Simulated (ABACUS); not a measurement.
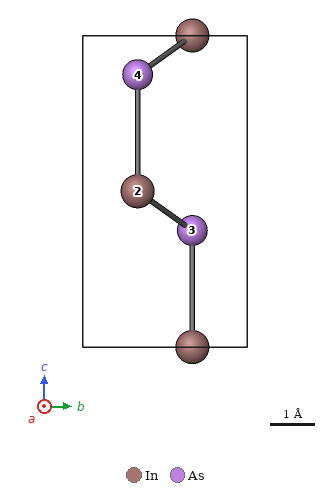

Figure 1. The input geometry (ball-and-stick view of the cell of the calculation, along the a axis; atoms are numbered from 1 in the order of the input). Near neighbours in the crystal (not all of them lie inside the picture): In has 4 As at 2.64 to 2.65 Å; As has 4 In at 2.64 to 2.65 Å.

Band-structure run of InAs (part 1 of 2)

InAs (P6₃mc, 4 atoms in the cell), computed with Kohn-Sham DFT of a periodic cell, PBE, PseudoDojo NC SR 0.5 PBE standard, no spin polarisation (ABACUS 3.10.1).

The structure derives from a Materials Project entry.

Output:
```
ABACUS v3.10.1

               Atomic-orbital Based Ab-initio Computation at UStc

 ------------------------------------------------------------------------------------

 READING GENERAL INFORMATION
                           global_out_dir = OUT.InAs/
                           global_in_card = INPUT
                               pseudo_dir = ./
                              orbital_dir =
                                    DSIZE = 4
                                    GSIZE = 1

 READING UNITCELL INFORMATION
                                    ntype = 2
                  lattice constant (Bohr) = 1.88973
              lattice constant (Angstrom) = 1

 READING ATOM TYPE 1
                               atom label = In
                      L=0, number of zeta = 1
                      L=1, number of zeta = 1
                      L=2, number of zeta = 1
             number of atom for this type = 2

 READING ATOM TYPE 2
                               atom label = As
                      L=0, number of zeta = 1
                      L=1, number of zeta = 1
                      L=2, number of zeta = 1
             number of atom for this type = 2

                        TOTAL ATOM NUMBER = 4
DIRECT COORDINATES
    atom                   x                   y                   z     mag                  vx                  vy                  vz
taud_In1            0.3333333333        0.6666666667        0.0005881400  0.0000        0.0000000000        0.0000000000        0.0000000000
taud_In2            0.6666666667        0.3333333333        0.5005881400  0.0000        0.0000000000        0.0000000000        0.0000000000
taud_As1            0.3333333333        0.6666666667        0.3749118600  0.0000        0.0000000000        0.0000000000        0.0000000000
taud_As2            0.6666666667        0.3333333333        0.8749118600  0.0000        0.0000000000        0.0000000000        0.0000000000

                          Volume (Bohr^3) = 770.08
                             Volume (A^3) = 114.114

 Lattice vectors: (Cartesian coordinate: in unit of a_0)
              +4.3114                  +0                  +0
              -2.1557            +3.73378                  +0
                   +0                  +0            +7.08879
 Reciprocal vectors: (Cartesian coordinate: in unit of 2 pi/a_0)
            +0.231943           +0.133912                  -0
                   -0           +0.267825                  -0
                   +0                  -0           +0.141068
 The esolver type has been set to : ksdft_pw

                PAO radial cut off (Bohr) = 10

 Read in pseudopotential file is In.upf
                     pseudopotential type = NC
          exchange-correlation functional = PBE
                 nonlocal core correction = 1
                        valence electrons = 13
                                     lmax = 2
                           number of zeta = 3
                     number of projectors = 6
                           L of projector = 0
                           L of projector = 0
                           L of projector = 1
                           L of projector = 1
                           L of projector = 2
                           L of projector = 2
                PAO radial cut off (Bohr) = 10

 Read in pseudopotential file is As.upf
                     pseudopotential type = NC
          exchange-correlation functional = PBE
                 nonlocal core correction = 1
                        valence electrons = 15
                                     lmax = 2
                           number of zeta = 3
                     number of projectors = 6
                           L of projector = 0
                           L of projector = 0
                           L of projector = 1
                           L of projector = 1
                           L of projector = 2
                           L of projector = 2
     initial pseudo atomic orbital number = 36

 SETUP THE ELECTRONS NUMBER
            electron number of element In = 13
      total electron number of element In = 26
            electron number of element As = 15
      total electron number of element As = 30
            AUTOSET number of electrons:  = 56
                           occupied bands = 28
                                   NBANDS = 40
                                   NLOCAL = 36

%%%%%%%%%%%%%%%%%%%%%%%%%%%%%%%%%%%%%%%%%%%%%%%%%%%%%%%%%%%%%%%%%%%%%%%%%%%%%%%%%%%%%%%%%%%%%%%%%%%%%%%%%%
 Warning: the number of valence electrons in pseudopotential > 3 for In: [Kr] 4d10 5s2 5p1
 Warning: the number of valence electrons in pseudopotential > 5 for As: [Ar] 3d10 4s2 4p3
 Pseudopotentials with additional electrons can yield (more) accurate outcomes, but may be less efficient.
 If you're confident that your chosen pseudopotential is appropriate, you can safely ignore this warning.
%%%%%%%%%%%%%%%%%%%%%%%%%%%%%%%%%%%%%%%%%%%%%%%%%%%%%%%%%%%%%%%%%%%%%%%%%%%%%%%%%%%%%%%%%%%%%%%%%%%%%%%%%%

 SETUP THE PLANE WAVE BASIS
 energy cutoff for charge/potential (unit:Ry) = 336
            fft grid for charge/potential = [ 48, 48, 80 ]
                        fft grid division = [ 1, 1, 1 ]
        big fft grid for charge/potential = [ 48, 48, 80 ]
                                     nbxx = 184320
                                     nrxx = 184320

 SETUP PLANE WAVES FOR CHARGE/POTENTIAL
                    number of plane waves = 80137
                         number of sticks = 1531

 PARALLEL PW FOR CHARGE/POTENTIAL
     PROC   COLUMNS(POT)             PW
        1           1531          80137
 --------------- sum -------------------
        1           1531          80137
                            number of |g| = 3535
                                  max |g| = 30.3928
                                  min |g| = 0

----------- Double Check Mixing Parameters Begin ------------
mixing_type: broyden
mixing_beta: 0.7
mixing_gg0: 1
mixing_gg0_min: 0.1
mixing_ndim: 8
----------- Double Check Mixing Parameters End ------------

 LATTICE VECTORS: (CARTESIAN COORDINATE: IN UNIT OF A0)
              +4.3114                  +0                  +0
              -2.1557            +3.73378                  +0
                   +0                  +0            +7.08879
                       right hand lattice = 1
                                   NORM_A = 4.3114
                                   NORM_B = 4.3114
                                   NORM_C = 7.08879
                           ALPHA (DEGREE) = 90
                           BETA  (DEGREE) = 90
                           GAMMA (DEGREE) = 120

 The lattice vectors have been changed (STRU_SIMPLE.cif)

(for optimal symmetric configuration:)
                             BRAVAIS TYPE = 4
                     BRAVAIS LATTICE NAME = 04. Hexagonal cell
                                    ibrav = 4
                                    IBRAV = 4
                                  BRAVAIS = HEXAGONAL CELL
                       LATTICE CONSTANT A = 4.3114
                                C/A RATIO = 1.6442
Original cell was already a primitive cell.
                        ROTATION MATRICES = 24
              PURE POINT GROUP OPERATIONS = 6
                   SPACE GROUP OPERATIONS = 12
                                       C2 = 0
                                       C3 = 2
                                       C4 = 0
                                       C6 = 0
                                       S1 = 3
                                       S3 = 0
                                       S4 = 0
                                       S6 = 0
                              POINT GROUP = C_3v
                                       C2 = 1
                                       C3 = 2
                                       C4 = 0
                                       C6 = 2
                                       S1 = 6
                                       S3 = 0
                                       S4 = 0
                                       S6 = 0
               POINT GROUP IN SPACE GROUP = C_6v

 SETUP K-POINTS
                                    nspin = 1
                   Input type of k points = Monkhorst-Pack(Gamma)
                                   nkstot = 108
                       right hand lattice = 1
(for reciprocal lattice: )
                             BRAVAIS TYPE = 4
                     BRAVAIS LATTICE NAME = 04. Hexagonal cell
                                    ibrav = 4
                       right hand lattice = 1
(for k-lattice: )
                             BRAVAIS TYPE = 4
                     BRAVAIS LATTICE NAME = 04. Hexagonal cell
                                    ibrav = 4
                       right hand lattice = 1
                        ROTATION MATRICES = 24
                               nkstot_ibz = 14
K-POINTS REDUCTION ACCORDING TO SYMMETRY
     IBZ    DIRECT_X    DIRECT_Y    DIRECT_Z  WEIGHT  ibz2bz
       1  0.00000000  0.00000000  0.00000000  0.0093       0
       2 -0.16666667  0.16666667  0.00000000  0.0556       1
       3 -0.33333333  0.33333333  0.00000000  0.0556       2
       4  0.50000000  0.50000000  0.00000000  0.0278       3
       5 -0.16666667  0.33333333  0.00000000  0.0556       7
       6  0.50000000  0.33333333  0.00000000  0.1111       8
       7  0.33333333  0.33333333  0.00000000  0.0185      14
       8  0.00000000  0.00000000  0.33333333  0.0185      36
       9 -0.16666667  0.16666667  0.33333333  0.1111      37
      10 -0.33333333  0.33333333  0.33333333  0.1111      38
      11  0.50000000  0.50000000  0.33333333  0.0556      39
      12 -0.16666667  0.33333333  0.33333333  0.1111      43
      13  0.50000000  0.33333333  0.33333333  0.2222      44
      14  0.33333333  0.33333333  0.33333333  0.0370      50

                               nkstot now = 14
[... K-POINTS DIRECT COORDINATES: 14 rows ...]

           k-point number in this process = 4
       minimum distributed K point number = 3
[... stars of the k points ...]

[... K-POINTS CARTESIAN COORDINATES: 4 rows ...]

[... K-POINTS DIRECT COORDINATES: 4 rows ...]

 SETUP PLANE WAVES FOR WAVE FUNCTIONS
     energy cutoff for wavefunc (unit:Ry) = 84
              fft grid for wave functions = [ 48, 48, 80 ]
                    number of plane waves = 12697
                         number of sticks = 451

 PARALLEL PW FOR WAVE FUNCTIONS
     PROC   COLUMNS(POT)             PW
        1            451          12697
 --------------- sum -------------------
        1            451          12697

 SETUP NONLOCAL PSEUDOPOTENTIALS IN PLANE WAVE BASIS
 In non-local projectors:
 projector 1 L=0
 projector 2 L=0
 projector 3 L=1
 projector 4 L=1
 projector 5 L=2
 projector 6 L=2
 As non-local projectors:
 projector 1 L=0
 projector 2 L=0
 projector 3 L=1
 projector 4 L=1
 projector 5 L=2
 projector 6 L=2
      TOTAL NUMBER OF NONLOCAL PROJECTORS = 72

 Init Non-Local PseudoPotential table :
 Init Non-Local-Pseudopotential done.

                                     npwx = 10036

 Make real space PAO into reciprocal space.
       max mesh points in Pseudopotential = 1001
     dq(describe PAO in reciprocal space) = 0.01
                                    max q = 1104

 number of pseudo atomic orbitals for In is 3
WARNING: norm of atomic wavefunction # 2 of atomic type In is 0.999992, renormalized
WARNING: norm of atomic wavefunction # 3 of atomic type In is 0.998067, renormalized

 number of pseudo atomic orbitals for As is 3
WARNING: norm of atomic wavefunction # 3 of atomic type As is 0.99996, renormalized

 -------------------------------------------
 SELF-CONSISTENT
 -------------------------------------------
                                 init_chg = atomic

 PW ALGORITHM --------------- ION=   1  ELEC=   1--------------------------------

 Notice: Threshold on eigenvalues was too large.
 hsover_error=0.56 > DRHO=0.144204
 Origin diag ethr = 0.01
 New diag ethr = 0.000257506

 Density error is 0.142098583448
                          Error Threshold = 0.000257506481459
----------------------------------------------------------
     Energy           Rydberg                 eV
----------------------------------------------------------
 E_KohnSham     -690.1098433331      -9389.4261152169
 E_Harris       -687.8892615308      -9359.2135498305
 E_Fermi        0.5286408478         7.1925277256
----------------------------------------------------------

 PW ALGORITHM --------------- ION=   1  ELEC=   2--------------------------------

 Density error is 0.0114145817729
                          Error Threshold = 0.000253747470442
----------------------------------------------------------
     Energy           Rydberg                 eV
----------------------------------------------------------
 E_KohnSham     -690.1397645618      -9389.8332144189
 E_Harris       -690.4817712564      -9394.4864542193
 E_Fermi        0.5707119730         7.7649347491
----------------------------------------------------------

 PW ALGORITHM --------------- ION=   1  ELEC=   3--------------------------------

 Density error is 0.00107608008626
                          Error Threshold = 2.03831817374e-05
----------------------------------------------------------
     Energy           Rydberg                 eV
----------------------------------------------------------
 E_KohnSham     -690.1420649445      -9389.8645127307
 E_Harris       -689.9306677973      -9386.9883069890
 E_Fermi        0.5652761142         7.6909760962
----------------------------------------------------------

 PW ALGORITHM --------------- ION=   1  ELEC=   4--------------------------------

 Density error is 2.81973906939e-05
                          Error Threshold = 1.9215715826e-06
----------------------------------------------------------
     Energy           Rydberg                 eV
----------------------------------------------------------
 E_KohnSham     -690.1422005852      -9389.8663582180
 E_Harris       -690.1210588127      -9389.5787096459
 E_Fermi        0.5686565983         7.7369699426
----------------------------------------------------------

 PW ALGORITHM --------------- ION=   1  ELEC=   5--------------------------------

 Density error is 3.0346246231e-06
                          Error Threshold = 5.0352483382e-08
----------------------------------------------------------
     Energy           Rydberg                 eV
----------------------------------------------------------
 E_KohnSham     -690.1422145607      -9389.8665483642
 E_Harris       -690.1173020922      -9389.5275968408
 E_Fermi        0.5687738735         7.7385655533
----------------------------------------------------------

 PW ALGORITHM --------------- ION=   1  ELEC=   6--------------------------------

 Density error is 2.03919254063e-07
                          Error Threshold = 5.41897254125e-09
----------------------------------------------------------
     Energy           Rydberg                 eV
```
